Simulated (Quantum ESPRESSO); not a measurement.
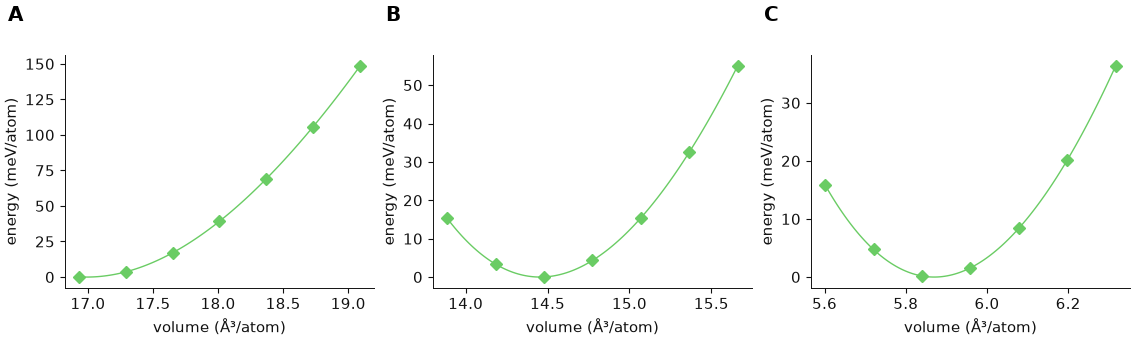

Each panel shows the energy against volume for one of these solids: AlPt, Pm-3m (No. 221); BN, F-43m (No. 216); Ta, Im-3m (No. 229).

How it was computed, with Quantum ESPRESSO 7.5: plane-wave DFT, no spin polarisation; energies at scaled volumes of the given cell, shape and fractions fixed, counted from the fit's minimum, third-order Birch-Murnaghan fit. Level: r2SCAN.

> Which panel belongs to which solid?

A is Ta (energy from 0 meV/atom to 149 meV/atom, V0 16.99 Å³/atom, B0 231 GPa); B is AlPt (energy from 0.03 meV/atom to 54.99 meV/atom, V0 14.45 Å³/atom, B0 204 GPa); C is BN (energy from 0.19 meV/atom to 36.31 meV/atom, V0 5.87 Å³/atom, B0 384 GPa).

For AlPt, limits of the calculation: coarse mesh; potentials made for another functional; spin-orbit coupling left out, heavy elements.

For BN, limits of the calculation: potentials made for another functional.

For Ta, limits of the calculation: coarse k mesh; the fit and the printed pressures may not fully agree, or the minimum may lie near the end of the range; potentials made for another functional.

Cost: 3 timed runs behind this (r2SCAN equation of state) took 4.2 to 18 min of wall time each, on 2 to 4 MPI ranks of various Arm Neoverse and Intel Xeon processors. Launch command of the longest: `OMP_NUM_THREADS=1 mpirun -n 2 pw.x -nk 2 -in pw.in > pw.out`. The hosts were shared with other jobs.
